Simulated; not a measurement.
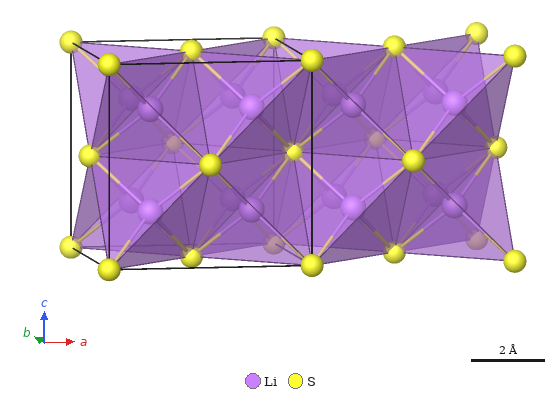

The starting point is a symmetric starting cell of Li2S. The picture is a polyhedral view of the conventional cell (4 times the calculation's cell), repeated 2 × 1 × 1 with one cell outlined, seen slightly off an axis. Lengths and directions refer to the drawn axes.

Theory: DFT PBE, scalar-relativistic, plane waves, PAW. (plane-wave cutoff 420 eV; k-point mesh 8 × 8 × 8; occupations gaussian; smearing width 0.02 eV; no spin polarisation)

Change: The cell is strained by +10.1 % along [1 −1 −1] and −7.9 % across it (volume −6.6 %) and the Li atoms are displaced by 0.34 Å relative to the cell. No relaxation follows. The starting cell wasn't computed here and needn't be at equilibrium, so the pressure needn't be due to the change alone.

### Predict the response.

The pressure is 10.9 GPa (not all of it need come from the change, since the unchanged cell can be under pressure at this level too). The principal stresses (compression positive) are 0.8 GPa along [1 −1 −1] and 16.0 GPa across it. The largest forces, 1 eV/Å, act on 2 Li atoms of the calculation's cell. The forces point straight back along the displacements (cosine −1.00). Among the bonded contacts that change: Li–S 2.472 → 2.221 to 3.059 Å. The space group (tolerance 0.01 Å) goes from Fm-3m (No. 225) to R-3m (No. 166).

The changed structure in the same view:

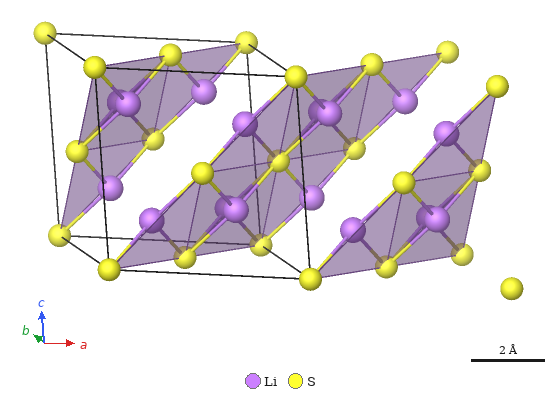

The PBE single point behind this (3 atoms in its input) took 3.6 s (wall time) on one thread (processor not recorded). The command was `dft run input.yaml --threads 1 --pin off --max-ram 1331MiB --backend cpu --events-out ev --progress --plain --runs-dir out`. The program was a development build.
